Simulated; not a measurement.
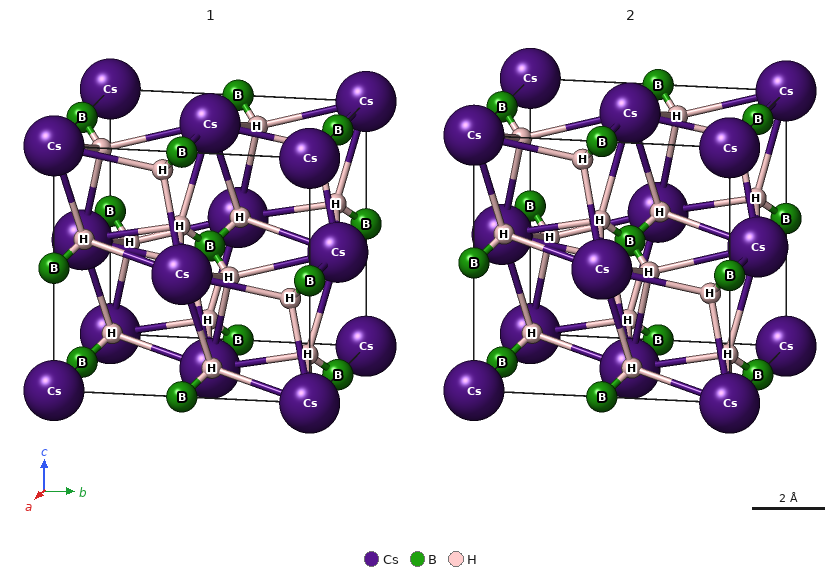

Two geometries of crystalline CsBH4 (built on the database structure type) at its r2SCAN-relaxed geometry: one is the relaxed structure, the other was perturbed away from it. The picture is a ball-and-stick view of the conventional cell (4 times the calculation's cell), seen slightly off an axis. Lengths and directions refer to the drawn axes.

Level of theory: DFT, r2SCAN, plane waves, PAW. (plane-wave cutoff 500 eV; k-point mesh 6 × 6 × 6; occupations fixed; no spin polarisation)

Q: Which one is perturbed?

A: Structure 1 is the perturbed one. The cell is strained by −4.2 % along c and none across it (volume −4.2 %). The atoms were relaxed with r2SCAN under that strain, and this is a single point on that geometry. The energy rises by 3.3 meV per atom. The pressure goes from 0.0 to 0.7 GPa. The principal stresses (compression positive) are 1.7 GPa along c and 0.2 GPa across it. The forces stay under 0.01 eV/Å. The band gap: 6.10 eV before, 5.93 eV after. Near-neighbour distances before and after: Cs–H 3.124 → 2.986 to 3.122 Å. The space group (tolerance 0.01 Å) goes from F-43m (No. 216) to I-4m2 (No. 119).

Run times: of two timed runs behind this (r2SCAN single point; inputs of 6 atoms), the shorter took 4.2 s of wall time and the longer 6.5 s, on 4 threads of Arm Neoverse N1. Launch command: `dft run input.yaml --threads 4 --pin off --max-ram 4608MiB --backend cpu --events-out ev --progress --plain --runs-dir out`. The hosts were shared, so the times are rough. The program was a development build.
